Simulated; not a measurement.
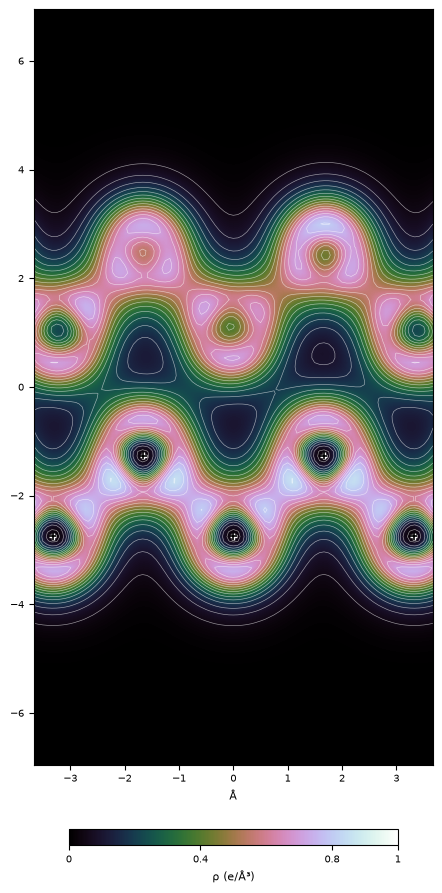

The valence electron density on a plane through atoms (crosses mark nuclei in the plane).

The calculation used DFT PBE+D3(BJ), scalar-relativistic, plane waves, PAW.

Candidates:
A. BN, a = 2.51 Å, b = 2.51 Å, c = 6.61 Å, α = 90.00°, β = 90.00°, γ = 120.00°. Space group P6₃/mmc.
B. P₁₂S (slab), a = 6.65 Å, b = 5.36 Å, c = 24.65 Å, α = 90.00°, β = 90.00°, γ = 108.06°. Relaxed with some atoms or directions held in place (force components of up to 1.3 eV/Å remain).

**Which candidate gave the map?**

Candidate B: P₁₂S on the (010) plane of the calculation cell, a cut from vacuum to vacuum, which holds P. P–P (2.23 Å): ρ at the midpoint is about 0.74 e/Å³.

Of two timed runs behind this, the shorter needed 65 s of wall time and the longer 2.1 min, on 1 to 4 threads of Arm Neoverse N1 or Intel Xeon Platinum 8375C (Ice Lake). Shared hosts; development build.
